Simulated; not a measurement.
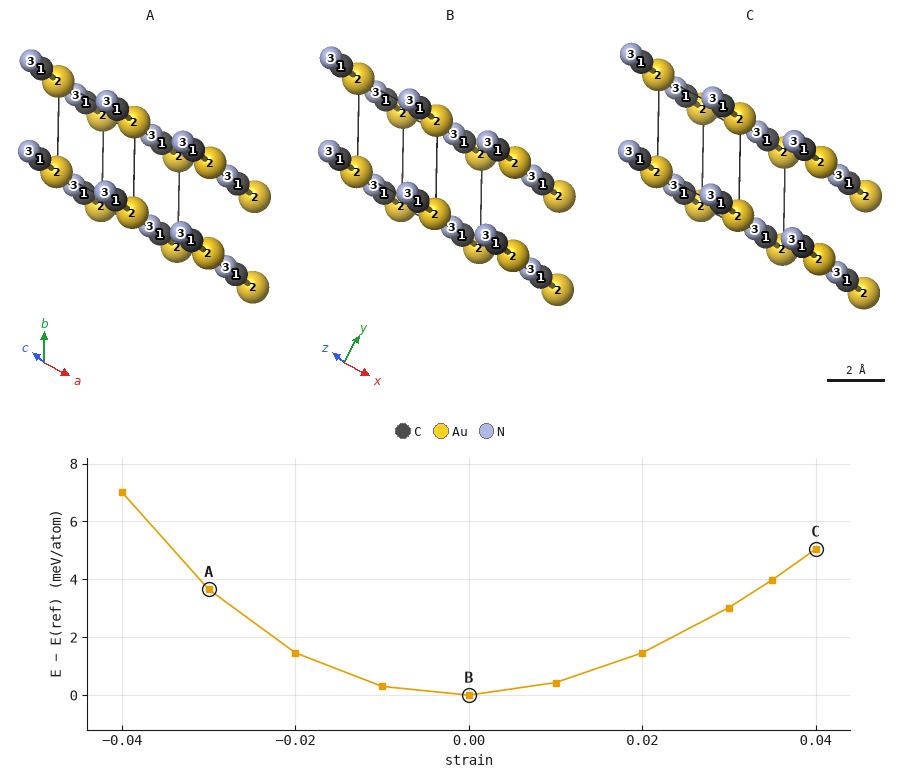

A crystal of AuCN (P6mm): the cell is strained equally along x and y, with the atoms kept at their fractional coordinates. x, y and z are the Cartesian axes of the input. The lettered frames are marked on the plot. Style: ball-and-stick. Shown: the cell of the calculation, repeated 2 × 1 × 2 with one cell outlined, along the c axis, with a slight tilt.

Method: DFT PBE+D3(BJ), scalar-relativistic, plane waves, PAW. Settings: plane-wave cutoff 420 eV; k-point mesh 9 × 9 × 6; occupations gaussian; smearing width 0.05 eV; no spin polarisation. Energies (free energies at the smearing named) are counted from the relaxed crystal.

**Describe the profile.**

Of the computed points the lowest is at the strain 0.00, 0.00 meV/atom. The end points stand at 7.01 meV/atom (−0.04) and 5.04 meV/atom (0.04). The curvature at zero strain, (1/V) d²E/dε², is about 70 GPa; it is C₁₁ + C₂₂ + 2C₁₂ with clamped ions. The distortion keeps the space group P6mm. At the strain −0.04 the cell of the drawing goes a 3.378 → 3.243 Å, b 3.378 → 3.243 Å.

Run times: 10 of the runs behind this (PBE+D3(BJ) single point; inputs of 3 atoms) took 4.3 to 5.2 s of wall time each (median 4.4 s), on one thread (processor not recorded). The program was a development build.
